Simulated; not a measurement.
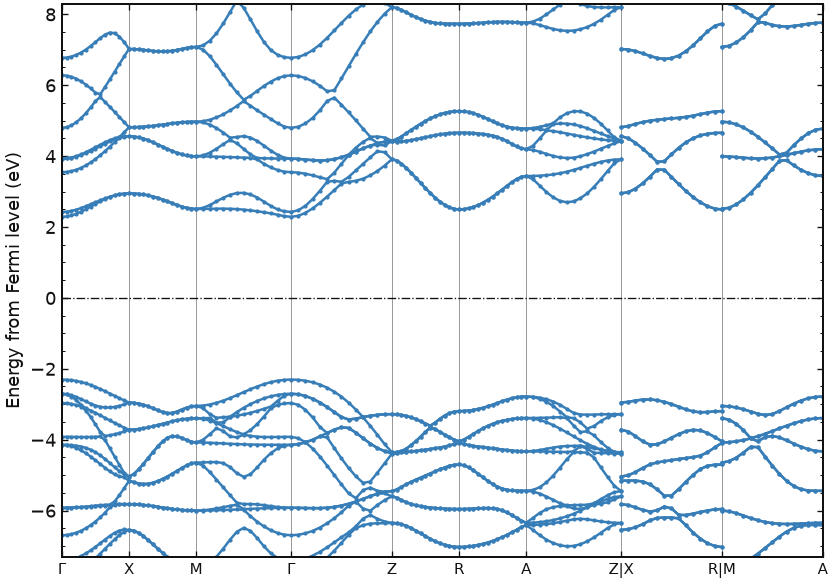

Band structure. Energies are counted from the Fermi level.

Which of these calculations gave it?
A. EuCo2P2, space group I4/mmm, 5 atoms in the primitive cell (a = 3.782 Å, c = 10.870 Å (tetragonal axes)); PBEsol
B. TiNi, space group Pmma, 4 atoms in the cell (a = 4.09 Å, b = 2.86 Å, c = 4.59 Å, α = 90.00°, β = 90.00°, γ = 90.00°); LDA
C. rutile-type HfO2, space group P4_2/mnm (No. 136), 6 atoms in the cell (a = 4.814 Å, c = 3.205 Å (tetragonal axes)); r2SCAN

Answer. C. The material is gapped. The gap along this path is 4.59 eV and direct: both edges lie at Γ. The top valence level at Γ is a single band, not degenerate (spin aside). The top valence band spans 1.3 eV and the lowest conduction band 1.6 eV. A primitive tetragonal lattice: the path Γ–X–M–Γ–Z–R–A–Z|X–R|M–A runs through the special points of its Brillouin zone.

Level of theory: r2SCAN, built-in PAW, no spin polarisation, no spin-orbit coupling, 6×6×8 k mesh, 500 eV cutoff, Fermi-Dirac smearing of 0.05 eV.

Spin-orbit coupling is left out, which matters for Hf. The PAW data sets were made with another functional. LDA, GGA and most meta-GGA functionals understate gaps. The cell is at 4 GPa in this functional. The usual form of HfO2 is monoclinic.

Wall times: LDA band structure (4 atoms), 26 s on 4 threads of Intel Xeon 6975P-C (Granite Rapids); r2SCAN band structure (6 atoms), 26 s on one thread of Intel Xeon at 2.3 GHz; PBEsol band structure (5 atoms), 2.8 min on 2 threads of AMD EPYC (Zen 3). Each time covers all that its run computed. The hosts were shared, and the program was a development build.
